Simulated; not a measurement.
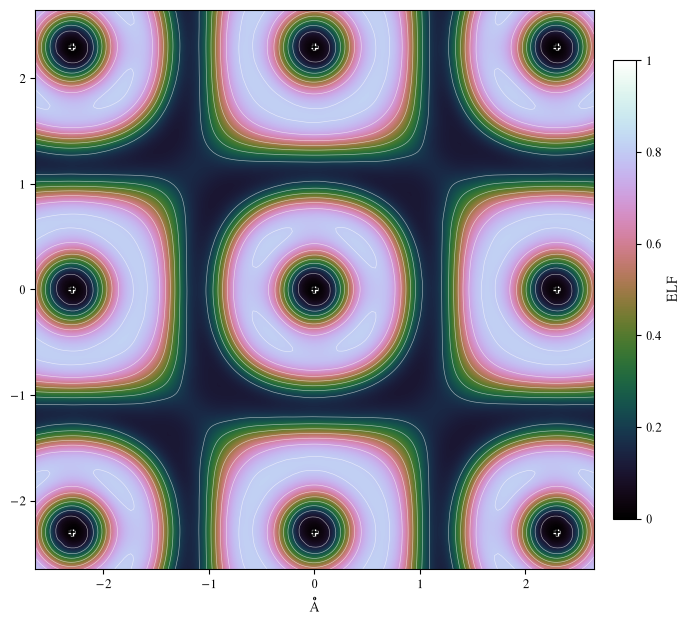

The ELF on a plane through atoms (crosses mark nuclei in the plane).

Level of theory: Kohn-Sham DFT of a periodic cell, PBE, built-in PAW.

Candidates:
A. Pt, a = 2.72 Å, b = 2.72 Å, c = 4.73 Å, α = 90.00°, β = 90.00°, γ = 120.00°. Space group P6₃/mmc; a structure from a database of computed crystals, not necessarily the ambient phase; computed pressure about 10 GPa in this cell.
B. ZrN, a = 4.59 Å, b = 4.59 Å, c = 4.59 Å, α = 90.00°, β = 90.00°, γ = 90.00°. Space group Fm-3m.
C. LaCo$_{2}$P$_{2}$, a = 3.80 Å, b = 3.80 Å, c = 6.13 Å, α = 108.07°, β = 108.07°, γ = 90.00°. Space group P1; a structure from a database of computed crystals, not necessarily the ambient phase; changed on purpose from its base cell (atoms moved at random by about 0.05 A); not relaxed (largest force 1.0 eV/Å); computed pressure about 3 GPa in this cell; spin-polarised.

> Which candidate gave the map?

Candidate B: ZrN on the (001) plane of the conventional cell, which holds Zr and N. Zr–N (2.30 Å): the ELF peaks at about 0.80 in the valence shell of N, 0.7 Å from its nucleus, and drops to about 0.15 between the two atoms; no localised pair shows between them.

Wall times: PBE cell relaxation (2 atoms), 2.9 s; PBE single point (2 runs, 2 to 5 atoms), 1.5 s to 2.8 min each. They ran on 2 threads of AMD EPYC 9R14 (Zen 4) or Intel Xeon Platinum 8259CL (Skylake/Cascade Lake). The times give a sense of scale, and aren't a controlled comparison. The hosts were shared with other jobs. The program was a development build.
